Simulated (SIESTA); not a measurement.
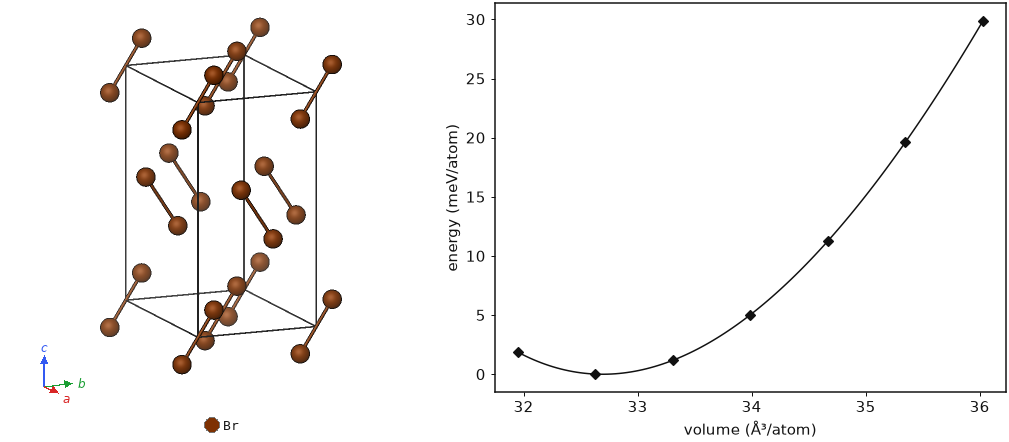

The picture above shows the energy against volume for Br, space group Cmce (No. 64). The conventional cell is drawn beside the plot.

Cell as given: a = 4.087 Å, b = 4.087 Å, c = 8.702 Å, α = 90.00°, β = 90.00°, γ = 69.26°; 4 atoms.

Method: DFT in numerical atomic orbitals with pseudopotentials, no spin polarisation; energies at scaled volumes of the given cell, shape and fractions fixed, counted from the fit's minimum, third-order Birch-Murnaghan fit (SIESTA 5.4.2). Level: LDA.

- k mesh: 7×7×3
- occupations: Fermi–Dirac
- smearing width: 0.05 eV
- potentials: PseudoDojo 0.4 standard, converted to PSML, two zetas on semicore shells
- program settings: basis DZP, mesh cutoff 500 Ry

Q: Give the fitted equation-of-state parameters.

A: A third-order Birch–Murnaghan fit gives V0 = 32.69 Å³/atom, B0 = 33.8 GPa and B′ = 4.7.

Limits of the calculation: mulliken charges mean little with such far-reaching orbitals; the atomic fractions, and in a volume scan the shape, are frozen while scaling, which makes layered, chain and framework solids too stiff.

A run of the LDA equation of state behind this (4 atoms in its input) took 4.4 min of wall time on one thread of Intel Xeon at 2.5 GHz (Skylake/Cascade Lake). The host was shared, so the time is rough.
